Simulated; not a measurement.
# Ti16H2O: geometry relaxation (part 3 of 3)

Continued. System: Ti16H2O (slab, 19 atoms in the cell). Method: DFT PBE+D3(BJ), scalar-relativistic, plane waves, PAW, no spin polarisation; cutoff 420 eV, 4×4×1 k-mesh, Gaussian smearing of 0.1 eV. The structure derives from an entry of the Crystallography Open Database. The input holds or restrains some coordinates. It belongs to a series of runs on one base structure; here: 1 H2O a cell, flat, over a bridge Ti-Ti site.

Geometry of the input (Å; fractional positions):
```
5.7103  0.0000  0.0000
0.0000  5.7103  0.0000
0.0000  0.0000  24.0567
Ti 0.2500  0.2500  0.3325
Ti 0.2500  0.7500  0.3325
Ti 0.7500  0.2500  0.3325
Ti 0.7500  0.7500  0.3325
Ti 0.5000  0.5000  0.4165
Ti 0.5000  0.0000  0.4165
Ti 0.0000  0.5000  0.4165
Ti 0.0000  0.0000  0.4165
Ti 0.7500  0.7500  0.5047
Ti 0.7500  0.2500  0.5047
Ti 0.2500  0.7500  0.5047
Ti 0.2500  0.2500  0.5047
Ti 0.0000  0.0000  0.5841
Ti 0.0000  0.5000  0.5841
Ti 0.5000  0.0000  0.5841
Ti 0.5000  0.5000  0.5841
O  0.0000  0.2500  0.6830
H  0.1699  0.2845  0.6830
H  -0.0092  0.0768  0.6830
```

**Output, continued**
```
  k-point 9: bands = ["-54.0833", "-54.0817", "-54.0452", "-54.0451", "-54.0428", "-54.0427", "-53.9779", "-53.9723", "-53.7810", "-53.7806", "-53.7802", "-53.7799", "-53.7157", "-53.7073", "-53.6984", "-53.6921", "-30.5141", "-30.5047", "-30.4665", "-30.4645", "-30.4614", "-30.4585", "-30.4260", "-30.4145", "-30.3868", "-30.3644", "-30.3562", "-30.3556", "-30.3323", "-30.3299", "-30.3291", "-30.3260", "-30.3166", "-30.3153", "-30.3141", "-30.3139", "-30.3035", "-30.3006", "-30.2865", "-30.2678", "-30.1500", "-30.1483", "-30.1385", "-30.1342", "-30.0718", "-30.0692", "-30.0643", "-30.0642", "-30.0191", "-30.0187", "-30.0058", "-30.0031", "-29.9415", "-29.9280", "-29.9216", "-29.9208", "-29.9018", "-29.9016", "-29.8812", "-29.8767", "-29.8423", "-29.8358", "-29.8277", "-29.8224", "-21.0216", "-9.0348", "-5.9795", "-3.8033", "-0.6854", "-0.6784", "-0.6616", "-0.6613", "0.3454", "0.3483", "0.3918", "0.4109", "1.2728", "1.2815", "1.3187", "1.3545", "1.3604", "1.3613", "1.3660", "1.3880", "2.0290", "2.0352", "2.0676", "2.1043", "2.2182", "2.2207", "2.2217", "2.2335", "2.2368", "2.2479", "2.2823", "2.3038", "2.3216", "2.3529", "2.3755", "2.3926", "2.3952", "2.4050", "2.4465", "2.4625", "2.6361", "2.6641", "2.6802", "2.8631", "3.5428", "3.5582", "3.5635", "3.5646", "3.5664", "3.6568", "3.6578", "3.6581", "3.6586", "3.6987", "3.7723", "3.9623"]
--- Relaxed structure (12 steps of the walk, 12 accepted, 0 SCFs on fresh bases) ---
  F+E_penalty+E_count = -40594.22307297 eV   max|allowed force component| = 3.784e-2 eV/Å
  atoms:
    - { symbol: Ti, position: [0.25, 0.25, 0.3325481662] }
    - { symbol: Ti, position: [0.25, 0.7499999999999999, 0.3325481662] }
    - { symbol: Ti, position: [0.7499999999999999, 0.25, 0.3325481662] }
    - { symbol: Ti, position: [0.7499999999999999, 0.7499999999999999, 0.3325481662] }
    - { symbol: Ti, position: [0.5, 0.5, 0.4164703749] }
    - { symbol: Ti, position: [0.5, 0.0, 0.4164703749] }
    - { symbol: Ti, position: [0.0, 0.5, 0.4164703749] }
    - { symbol: Ti, position: [0.0, 0.0, 0.4164703749] }
    - { symbol: Ti, position: [0.752316535529955, 0.7499575477866468, 0.5034719341600034] }
    - { symbol: Ti, position: [0.7532091076840276, 0.25001969193154533, 0.5050643716418118] }
    - { symbol: Ti, position: [0.2478228776559384, 0.7499604626038008, 0.5035096306082378] }
    - { symbol: Ti, position: [0.24669899099214054, 0.24999631358610092, 0.5051091971935402] }
    - { symbol: Ti, position: [-0.00022688222952606517, -0.001492455384510415, 0.5860879113777232] }
    - { symbol: Ti, position: [-6.305304940032959e-5, 0.5012216283305532, 0.5860856015347563] }
    - { symbol: Ti, position: [0.5000874037563005, -0.002540024578429631, 0.5823240665041081] }
    - { symbol: Ti, position: [0.5002682121098362, 0.5028007752155491, 0.5823486241384486] }
    - { symbol: O, position: [0.0008221321777337393, 0.2499667579631215, 0.6622205410986357] }
    - { symbol: H, position: [0.14358957969086575, 0.24903126315741472, 0.6851195642092948] }
    - { symbol: H, position: [-0.14086696959730188, 0.24936159332712507, 0.6854782102228367] }
```

**Trajectory as extended XYZ (Å, eV, eV/Å), 5 of the 12 frames kept, from step=1 to step=12**
```
19
Lattice="5.7103 0.0000 0.0000 0.0000 5.7103 0.0000 0.0000 0.0000 24.0567" Properties=species:S:1:pos:R:3:forces:R:3 step=1 energy=-40593.83740
Ti    1.4276    1.4276    8.0000    0.0187   0.0020   0.5169
Ti    1.4276    4.2827    8.0000    0.0009  -0.0020   0.4966
Ti    4.2827    1.4276    8.0000   -0.0141   0.0022   0.5000
Ti    4.2827    4.2827    8.0000   -0.0043   0.0015   0.5039
Ti    2.8551    2.8551   10.0189   -0.0085  -0.0380  -0.4873
Ti    2.8551    0.0000   10.0189    0.0008   0.0338  -0.4759
Ti    0.0000    2.8551   10.0189    0.0028   0.0148  -0.4576
Ti    0.0000    0.0000   10.0189   -0.0015  -0.0168  -0.4779
Ti    4.2827    4.2827   12.1420   -0.0487   0.0051  -0.0980
Ti    4.2827    1.4276   12.1420    0.0466  -0.0198   0.0115
Ti    1.4276    4.2827   12.1420    0.0337   0.0241  -0.1622
Ti    1.4276    1.4276   12.1420   -0.0403  -0.0310  -0.0059
Ti    0.0000    0.0000   14.0514    0.0902  -0.0465  -0.1257
Ti    0.0000    2.8551   14.0514    0.0811   0.0403   0.5583
Ti    2.8551    0.0000   14.0514   -0.0542  -0.1743  -0.1007
Ti    2.8551    2.8551   14.0514   -0.1014   0.1899  -0.0866
O     0.0000    1.4276   16.4314    0.1724   0.2090  -0.4938
H     0.9704    1.6244   16.4314   -0.2175  -0.1901   0.0434
H    -0.0525    0.4387   16.4314    0.0435  -0.0050   0.3463
19
Lattice="5.7103 0.0000 0.0000 0.0000 5.7103 0.0000 0.0000 0.0000 24.0567" Properties=species:S:1:pos:R:3:forces:R:3 step=4 energy=-40594.08134
Ti    1.4276    1.4276    8.0000    0.0329   0.0005   0.5067
Ti    1.4276    4.2827    8.0000    0.0184  -0.0004   0.5178
Ti    4.2827    1.4276    8.0000   -0.0295   0.0025   0.4875
Ti    4.2827    4.2827    8.0000   -0.0202   0.0024   0.5159
Ti    2.8551    2.8551   10.0189    0.0124  -0.0965  -0.4809
Ti    2.8551    0.0000   10.0189    0.0202   0.0805  -0.4107
Ti    0.0000    2.8551   10.0189    0.0032  -0.0084  -0.5441
Ti    0.0000    0.0000   10.0189    0.0000   0.0089  -0.5209
Ti    4.3039    4.2752   12.1249   -0.0083  -0.0017  -0.0082
Ti    4.3108    1.4316   12.1611    0.0107  -0.0101   0.0016
Ti    1.4133    4.2785   12.1138    0.0049   0.0006  -0.0083
Ti    1.4193    1.4323   12.1505   -0.0116  -0.0065   0.0125
Ti    0.0308   -0.0055   14.0687   -0.0025   0.0050   0.0187
Ti    0.0088    2.8526   14.1459   -0.0413   0.0171   0.0480
Ti    2.8757   -0.0111   14.0140    0.0291   0.0159  -0.0173
Ti    2.8527    2.8878   14.0227    0.0033   0.0012  -0.0113
O     0.0742    1.4607   16.0784   -0.0535  -0.6421   0.2372
H     1.0464    1.3907   16.2707   -0.1517  -0.0723  -0.0208
H    -0.3707    0.6714   16.5255    0.1838   0.7045  -0.3225
19
Lattice="5.7103 0.0000 0.0000 0.0000 5.7103 0.0000 0.0000 0.0000 24.0567" Properties=species:S:1:pos:R:3:forces:R:3 step=7 energy=-40594.21165
Ti    1.4276    1.4276    8.0000    0.0323  -0.0016   0.4941
Ti    1.4276    4.2827    8.0000    0.0168   0.0016   0.5090
Ti    4.2827    1.4276    8.0000   -0.0323  -0.0015   0.4932
Ti    4.2827    4.2827    8.0000   -0.0171   0.0019   0.5145
Ti    2.8551    2.8551   10.0189    0.0008  -0.1019  -0.4833
Ti    2.8551    0.0000   10.0189    0.0022   0.0848  -0.4346
Ti    0.0000    2.8551   10.0189    0.0116  -0.0257  -0.5752
Ti    0.0000    0.0000   10.0189    0.0095   0.0091  -0.5293
Ti    4.3022    4.2712   12.1083   -0.0055   0.0064   0.0060
Ti    4.3057    1.4269   12.1493   -0.0006  -0.0049  -0.0043
Ti    1.4157    4.2716   12.1117    0.0149   0.0067   0.0109
Ti    1.4098    1.4290   12.1530    0.0086  -0.0100   0.0039
Ti    0.0094   -0.0014   14.0815   -0.0012  -0.0105   0.0087
Ti   -0.0039    2.8683   14.1227    0.0141  -0.0071  -0.0091
Ti    2.8726   -0.0296   13.9946   -0.0205   0.0200   0.0171
Ti    2.8628    2.8619   14.0169   -0.0173  -0.0008  -0.0007
O     0.0558    1.3729   15.9497   -0.0187  -0.1106   0.1558
H     0.9026    1.1785   16.4239   -0.0985   0.0509  -0.0701
H    -0.7203    1.1320   16.5127    0.1022   0.0935  -0.1066
19
Lattice="5.7103 0.0000 0.0000 0.0000 5.7103 0.0000 0.0000 0.0000 24.0567" Properties=species:S:1:pos:R:3:forces:R:3 step=9 energy=-40594.22246
Ti    1.4276    1.4276    8.0000    0.0315  -0.0002   0.4951
Ti    1.4276    4.2827    8.0000    0.0144   0.0002   0.5084
Ti    4.2827    1.4276    8.0000   -0.0316  -0.0003   0.4953
Ti    4.2827    4.2827    8.0000   -0.0145   0.0002   0.5109
Ti    2.8551    2.8551   10.0189    0.0006  -0.0997  -0.4665
Ti    2.8551    0.0000   10.0189    0.0008   0.0899  -0.4566
Ti    0.0000    2.8551   10.0189    0.0036  -0.0194  -0.5507
Ti    0.0000    0.0000   10.0189    0.0032   0.0118  -0.5392
Ti    4.2973    4.2789   12.1110   -0.0012  -0.0013   0.0029
Ti    4.3022    1.4258   12.1498   -0.0008   0.0011  -0.0001
Ti    1.4162    4.2784   12.1126    0.0006   0.0019   0.0020
Ti    1.4093    1.4261   12.1515    0.0012  -0.0017  -0.0002
Ti    0.0011   -0.0119   14.0945   -0.0013  -0.0008  -0.0014
Ti    0.0000    2.8585   14.1043    0.0012   0.0010  -0.0003
Ti    2.8589   -0.0177   14.0062    0.0003  -0.0026  -0.0006
Ti    2.8583    2.8675   14.0113   -0.0004   0.0022  -0.0009
O     0.0222    1.4043   15.9317   -0.0038   0.0023   0.0012
H     0.8483    1.3568   16.4658    0.0091   0.0080   0.0016
H    -0.7786    1.3566   16.5015   -0.0126   0.0072  -0.0011
19
Lattice="5.7103 0.0000 0.0000 0.0000 5.7103 0.0000 0.0000 0.0000 24.0567" Properties=species:S:1:pos:R:3:forces:R:3 step=12 energy=-40594.22307
Ti    1.4276    1.4276    8.0000    0.0314  -0.0001   0.4955
Ti    1.4276    4.2827    8.0000    0.0142   0.0001   0.5089
Ti    4.2827    1.4276    8.0000   -0.0314  -0.0001   0.4957
Ti    4.2827    4.2827    8.0000   -0.0142   0.0000   0.5101
Ti    2.8551    2.8551   10.0189   -0.0007  -0.0952  -0.4613
Ti    2.8551    0.0000   10.0189   -0.0008   0.0947  -0.4611
Ti    0.0000    2.8551   10.0189    0.0012  -0.0155  -0.5441
Ti    0.0000    0.0000   10.0189    0.0014   0.0155  -0.5435
Ti    4.2959    4.2825   12.1119   -0.0004   0.0014  -0.0006
Ti    4.3010    1.4277   12.1502    0.0010  -0.0010   0.0001
Ti    1.4151    4.2825   12.1128    0.0003   0.0009  -0.0007
Ti    1.4087    1.4275   12.1512   -0.0001  -0.0003  -0.0001
Ti   -0.0013   -0.0085   14.0993    0.0021   0.0002  -0.0029
Ti   -0.0004    2.8621   14.0993    0.0024   0.0029   0.0023
Ti    2.8556   -0.0145   14.0088   -0.0016  -0.0020  -0.0004
Ti    2.8567    2.8711   14.0094   -0.0045  -0.0006  -0.0018
O     0.0047    1.4274   15.9308    0.0006  -0.0029  -0.0004
H     0.8199    1.4220   16.4817    0.0368   0.0017   0.0026
H    -0.8044    1.4239   16.4903   -0.0378   0.0004   0.0019
```

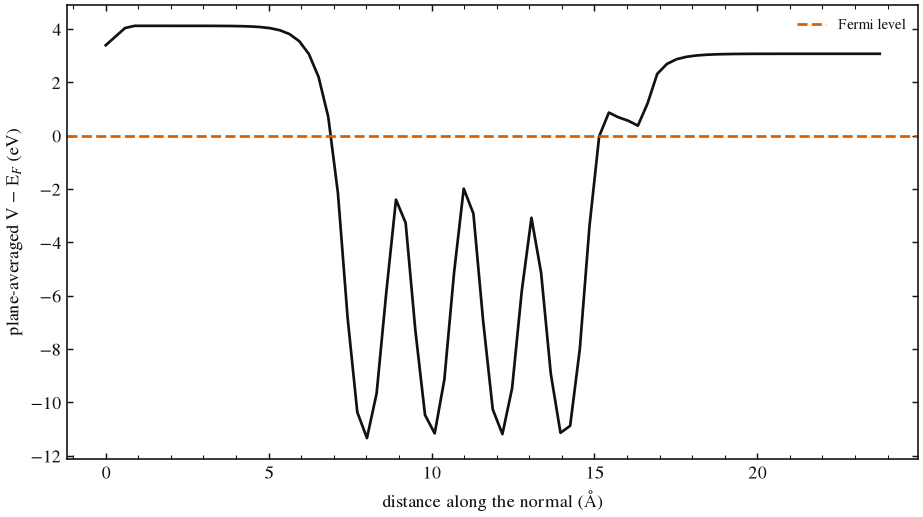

*Plane average of the electrostatic potential energy of an electron across the cell, from the Fermi level.*

The vacuum level lies 3.07 eV above the Fermi level on the upper side and 4.11 eV on the lower.

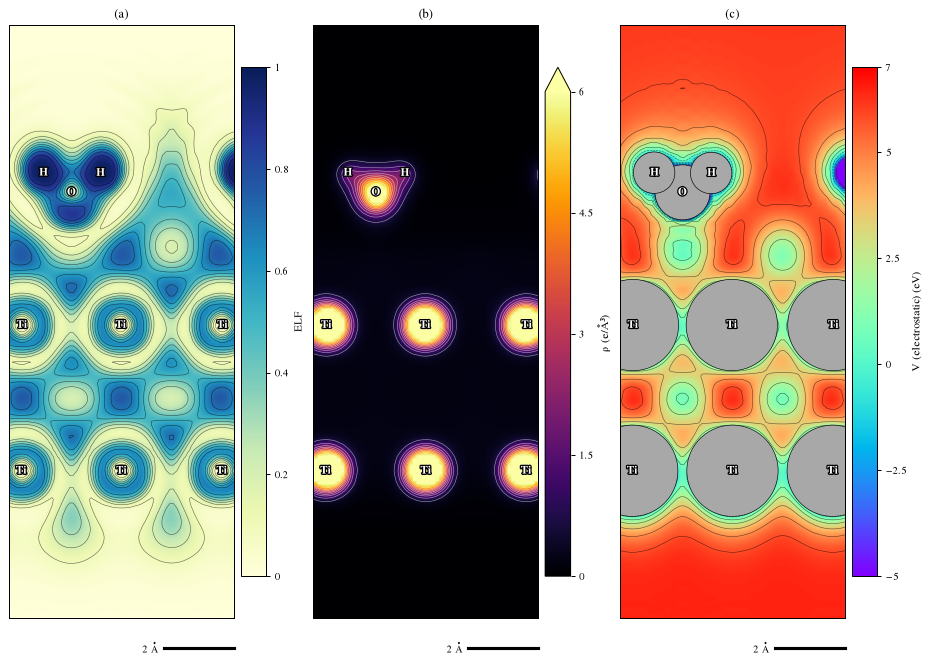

*(a) ELF; (b) valence electron density; (c) electrostatic potential energy of an electron on the (010) plane of the calculation cell, a cut from vacuum to vacuum. Grey discs, where drawn, cover atomic cores.*

Atoms in the plane: Ti, O and H. O–H (0.98 Å): the density is about 3.7 e/Å³ at the midpoint; the ELF climbs to about 1 towards the hydrogen, as it does in any bond to H; a covalent bond by its length. Ti–Ti (2.82 Å): the density is about 0.2 e/Å³ at the midpoint; the ELF is about 0.20 at the midpoint (no localised pair between them). Ti–Ti (2.86 Å): ρ at the midpoint is about 0.2 e/Å³; the ELF is about 0.25 at the midpoint; no shared electron pair. Ti–Ti (2.89 Å): the density is about 0.2 e/Å³ at the midpoint; the ELF is about 0.25 at the midpoint; no shared electron pair. The density dies away to nearly zero in the vacuum. The strong features right at Ti lie inside the PAW spheres (semicore, d or f shells) and say nothing about bonding. In a PAW calculation such maps are meaningful between the atoms, not at the nuclei.

Timing: the PBE+D3(BJ) relaxation behind this (19 atoms in its input) took 7.1 min (wall time) on 4 threads of Arm Neoverse V1, with a peak memory of 2.3 GiB. The command was `dft run input.yaml --threads 4 --pin off --max-ram 10240MiB --backend cpu --events-out ev --progress --plain --runs-dir out`. The host was shared, and the program was a development build.
